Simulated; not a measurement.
Read the following structure.

```cif
data_structure
_symmetry_space_group_name_H-M 'P -6 m 2'
_symmetry_Int_Tables_number 187
_cell_length_a 3.2754
_cell_length_b 3.2754
_cell_length_c 18.2250
_cell_angle_alpha 90.000
_cell_angle_beta 90.000
_cell_angle_gamma 120.000
_cell_volume 169.33
loop_
_atom_site_label
_atom_site_type_symbol
_atom_site_symmetry_multiplicity
_atom_site_Wyckoff_symbol
_atom_site_fract_x
_atom_site_fract_y
_atom_site_fract_z
_atom_site_occupancy
Te1 Te 2 h 0.33333 0.66667 0.39786 1
Mo1 Mo 1 b 0.00000 0.00000 0.50000 1
```

Interpret the file: composition, symmetry and coordination.

Answer. Composition: Te$_{2}$Mo. It has 3 atoms to the cell (2 Te, 1 Mo). The polyhedra are MoTe6 trigonal prisms; they share edges. Te is surrounded by three Mo in a trigonal pyramidal arrangement at 2.65 Å. Each Mo atom is coordinated by six Te in a distorted trigonal prismatic arrangement at 2.65 Å. Some metal-metal contacts may not be counted. The contacts within bonding distance build Te2Mo layers parallel to (001).

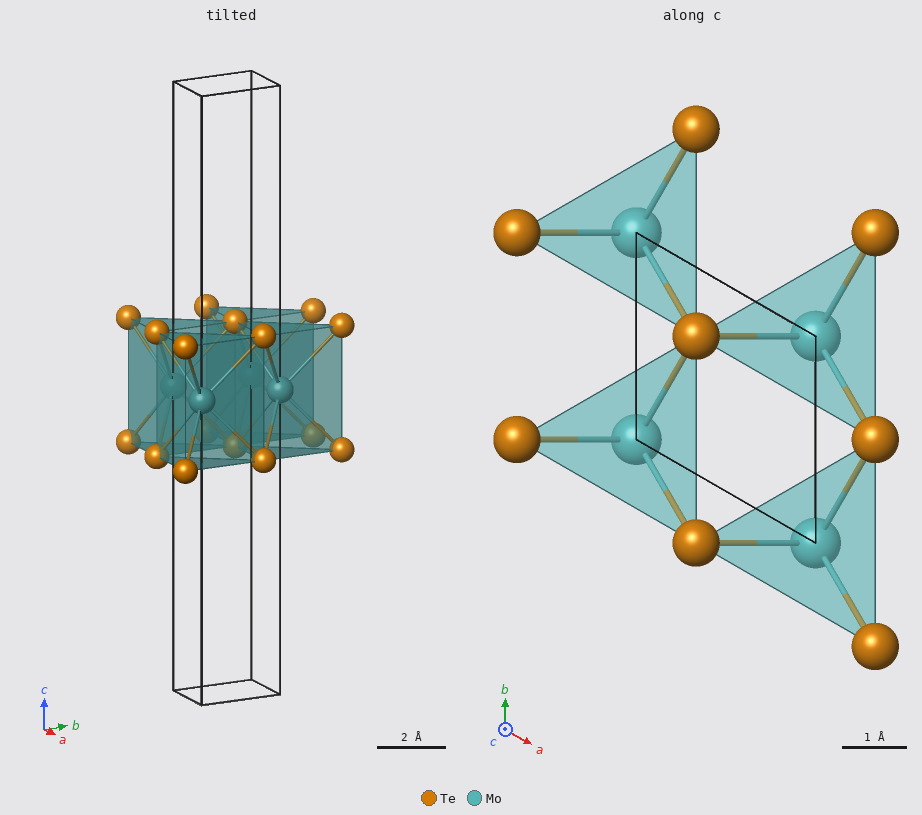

A polyhedral rendering, viewed slightly off an axis and along the c axis. The wireframe shows the simulation cell. Some neighbours outside the box are added.

Starting structure: a structure listed in the Materials Project. The cell was then strained or its atoms displaced on purpose. It was run through an electronic-structure code as a DFT input.

The LDA single point behind this (3 atoms in its input) needed 21 s of wall time on one thread of AMD EPYC (Zen 3), with a peak memory of 0.45 GiB. The command was `dft run input.yaml --threads 1 --pin off --max-ram 2560MiB --backend cpu --events-out ev --progress --plain --runs-dir out`. The host was shared, so the time is rough. The program was a development build.
